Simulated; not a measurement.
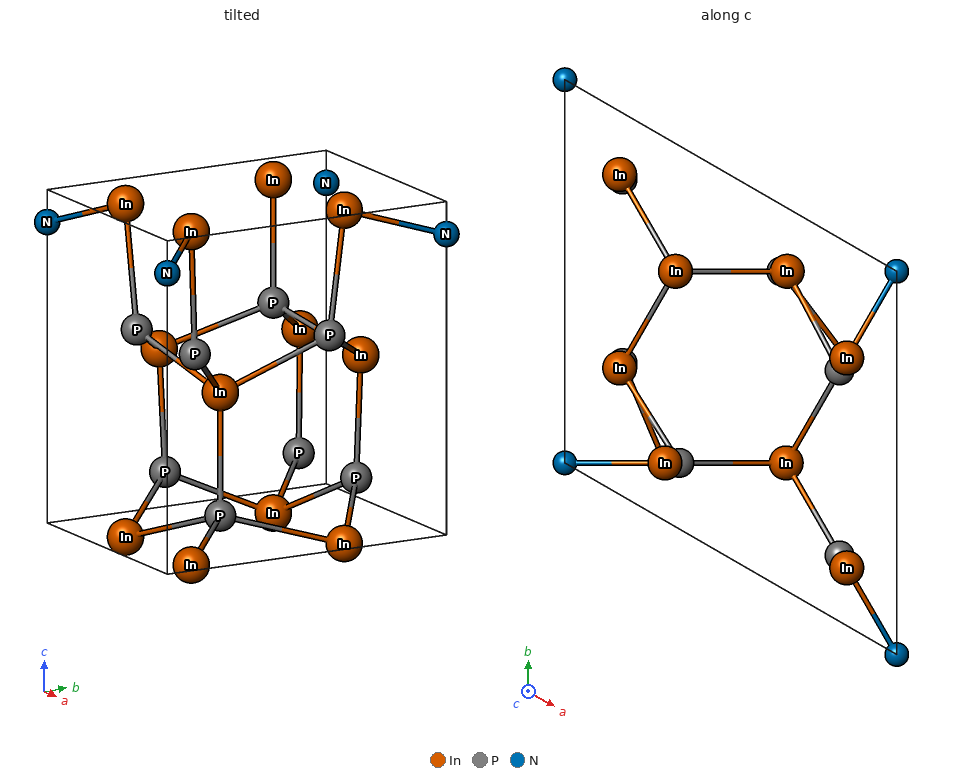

We look at a ball-and-stick model of the crystal slightly off an axis and along the c axis. The parallelepiped is the conventional unit cell. Cell: a = 8.413 Å, b = 8.413 Å, c = 6.905 Å, α = 90.00°, β = 90.00°, γ = 120.00°.

The formula is In$_{8}$P$_{8}$N. Space group P3m1 (No. 156), lattice primitive hexagonal. It has 17 atoms to the cell (8 In, 8 P, 1 N). Around each P lie four In in a distorted tetrahedral arrangement at about 2.5 to 2.7 Å. N bonds to three In at about 2.3 Å. Taking every contact within bonding distance, one finds In 4 to 5 (mean 4.4). The bonds build a three-dimensional framework.

Origin of the cell: a structure listed in the Materials Project, repeated into a supercell with a point defect put in. The atoms were relaxed in a fixed cell with DFT PBE, scalar-relativistic, plane waves, PAW.

Timing: the PBE relaxation behind this (17 atoms in its input) needed 83 s (wall time) on 4 threads of virtual AMD Turin (Zen 5), with a peak memory of 1.3 GiB. The host was shared, so the time is rough. The program was a development build.
